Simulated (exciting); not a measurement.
# Energy of Nb along an even scaling of the cell

System: Nb (1 atom in the cell).
Method: Kohn-Sham DFT of a periodic cell, PBE, all-electron LAPW+lo, shipped species files, no spin polarisation (exciting sodium).

The 7 runs differ only in the geometry, by an even scaling of the cell at fixed fractional positions. The structure derives from an entry of the Crystallography Open Database.

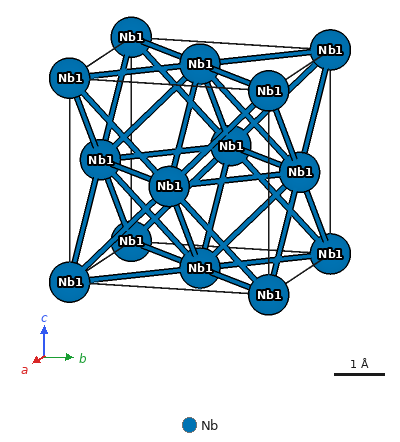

Figure 1. The structure of run 4 (ball-and-stick view of the cell 4 times as large as that of the calculation, set on its symmetry axes, seen slightly off an axis; atoms are numbered from 1 in the order of the input).

## Input of run 4
```
<input>
  <title>Nb</title>
  <structure speciespath="./" tshift="false">
    <crystal scale="1">
      <basevect>0.000000000000 3.996770753584 3.996770753584</basevect>
      <basevect>3.996770753584 0.000000000000 3.996770753584</basevect>
      <basevect>3.996770753584 3.996770753584 0.000000000000</basevect>
    </crystal>
    <species speciesfile="Nb.xml" rmt="2.3">
      <atom coord="0.000000000000 0.000000000000 0.000000000000"/>
    </species>
  </structure>
  <groundstate do="fromscratch" ngridk="11 11 11" rgkmax="9" gmaxvr="14" lmaxapw="10" lmaxmat="10" lmaxvr="8" xctype="GGA_PBE" stype="Fermi Dirac" swidth="0.00183747" nempty="12" ValenceRelativity="iora*" epsengy="1e-05" epspot="1e-05" maxscl="60" tforce="true" outputlevel="normal"/>
</input>
```

Command:
```bash
OMP_NUM_THREADS=1 exciting_smp
```

Lattice vectors (Å) and fractional positions of run 4:
```
   0.000000    2.115000    2.115000
   2.115000    0.000000    2.115000
   2.115000    2.115000    0.000000
Nb  0.000000  0.000000  0.000000
```

Run 5 has the same physical settings and fractional positions; its lattice vectors (Å) are:
```
   0.000000    2.129007    2.129007
   2.129007    0.000000    2.129007
   2.129007    2.129007    0.000000
```

## Results, with one run withheld

```csv
run,volume per atom (Å³),"free energy per atom, from the lowest run given (meV)"
1,17.786,24.83
2,18.165,7.78
3,18.543,0.00
4,18.922,0.32
5,19.300,?
6,19.679,22.78
7,20.057,43.43
```

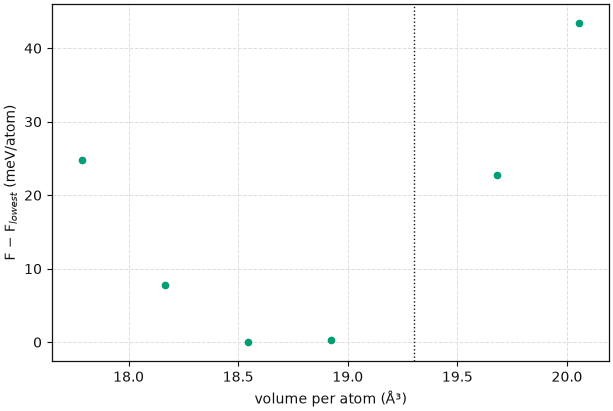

Figure 2. Free energy per atom of the runs given; the dotted line marks run 5.

Estimate the energy of run 5 from the others.

A cubic polynomial in V^(−2/3) (the Birch–Murnaghan form), fitted to the 6 runs given, misses them by at most 0.04 meV per atom. With x = V^(−2/3) − 0.14128 Å⁻², it reads F = −0.45813 − 1286.5 x + 1.076e+06 x² − 27941 x³ (meV per atom). At run 5 it gives 8.17 meV per atom, and the run itself gives 8.25. The fit has its minimum at 18.712 Å³ per atom, where V d²F/dV² gives 165 GPa: the bulk modulus at this level, since symmetry fixes the shape and the positions.

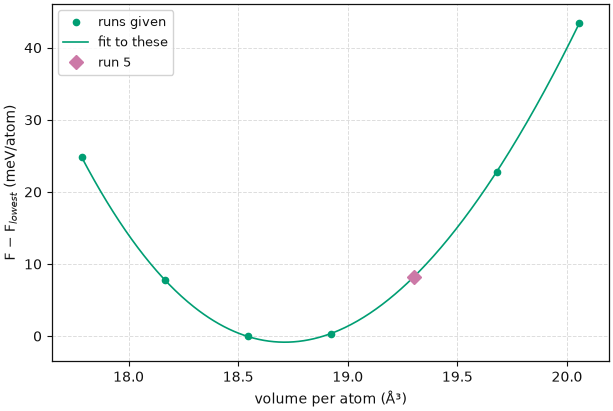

Figure 3. The fit and the withheld run.

## Some lines of the output (run 5)
```
[...]
 DOS at Fermi energy (states/Ha/cell)       :        39.83686524
 Absolute change in total energy   (target) :  0.116031E-02  ( 0.100000E-04)
 Total energy                               :     -3820.46165299
 Fermi energy                               :         0.42497942
 DOS at Fermi energy (states/Ha/cell)       :        39.83682345
 Absolute change in total energy   (target) :  0.441486E-04  ( 0.100000E-04)
 Total energy                               :     -3820.46165278
 DOS at Fermi energy (states/Ha/cell)       :        39.83682833
 Absolute change in total energy   (target) :  0.207756E-06  ( 0.100000E-04)
 Total energy                               :     -3820.46165294
 DOS at Fermi energy (states/Ha/cell)       :        39.83682825
 Absolute change in total energy   (target) :  0.156078E-06  ( 0.100000E-04)
 Total energy                               :     -3820.46165243
 DOS at Fermi energy (states/Ha/cell)       :        39.83682760
```

Wall-clock times: PBE equation of state (6 runs), 18 to 23 s each; PBE single point, 22 s. They ran on one thread of Arm Neoverse V1. This isn't a like-for-like benchmark. The hosts were shared, so the times are rough.
